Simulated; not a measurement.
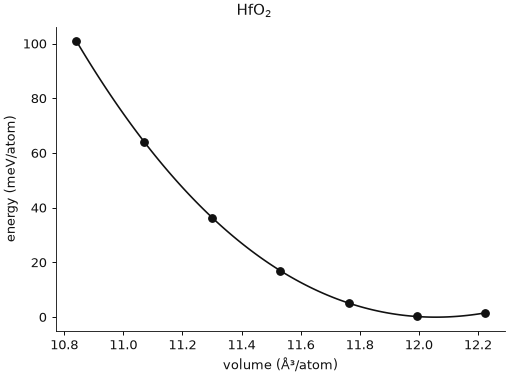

The figure shows the energy against volume for HfO₂, space group P2_1/c (No. 14).

Starting cell:
```cif
data_structure
_symmetry_space_group_name_H-M 'P 1'
_symmetry_Int_Tables_number 1
_cell_length_a 5.1180
_cell_length_b 5.1857
_cell_length_c 5.2841
_cell_angle_alpha 90.000
_cell_angle_beta 99.352
_cell_angle_gamma 90.000
_cell_volume 138.38
loop_
_atom_site_label
_atom_site_type_symbol
_atom_site_fract_x
_atom_site_fract_y
_atom_site_fract_z
_atom_site_occupancy
Hf1 Hf 0.27550 0.46030 0.70800 1
Hf2 Hf 0.72450 0.96030 0.79200 1
Hf3 Hf 0.72450 0.53970 0.29200 1
Hf4 Hf 0.27550 0.03970 0.20800 1
O1 O 0.07420 0.16840 0.84670 1
O2 O 0.92580 0.66840 0.65330 1
O3 O 0.92580 0.83160 0.15330 1
O4 O 0.07420 0.33160 0.34670 1
O5 O 0.44870 0.74190 0.98010 1
O6 O 0.55130 0.24190 0.51990 1
O7 O 0.55130 0.25810 0.01990 1
O8 O 0.44870 0.75810 0.48010 1
```

Method: plane-wave DFT, no spin polarisation; energies at scaled volumes of the given cell, shape and fractions fixed, counted from the fit's minimum, third-order Birch-Murnaghan fit. Level: RPBE.

```json
{"setting": "k mesh", "value": "5×5×5"}
{"setting": "occupations", "value": "Fermi–Dirac"}
{"setting": "smearing width", "value": "0.05 eV"}
{"setting": "potentials", "value": "built-in PAW"}
{"setting": "wave cutoff", "value": "420 eV"}
{"setting": "density cutoff", "value": "1680 eV"}
```

This calculation gives: equilibrium volume 12.06 Å³/atom and bulk modulus 220 GPa.

Now the level changes from RPBE to PBE. The second calculation uses k mesh 5×5×5. What happens?

The equilibrium volume falls from 12.06 to 11.81 Å³/atom (−2.1 %) and the bulk modulus rises from 220 to 233 GPa (+5.9 %).

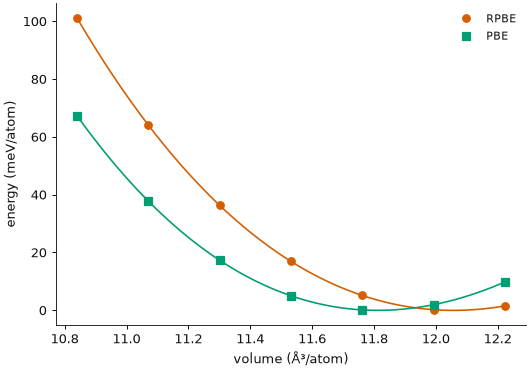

The two results together.

For RPBE, limits of the calculation: the functional was run on potentials made for another functional; the atomic fractions, and in a volume scan the shape, are frozen while scaling, which makes layered, chain and framework solids too stiff.

For PBE, limits of the calculation: the atomic fractions, and in a volume scan the shape, are frozen while scaling, which makes layered, chain and framework solids too stiff.

V0 and the bulk modulus come from third-order Birch–Murnaghan fits.

Wall times with 12 atoms in the input: PBE single point (7 runs), 13 to 21 s each; RPBE single point (7 runs), 15 to 21 s each; PBE equation of state, 1.7 min; RPBE equation of state, 1.9 min. They ran on 2 threads of Arm Neoverse V2. Each time covers all that its run computed. The hosts were shared with other jobs. The program was a development build.
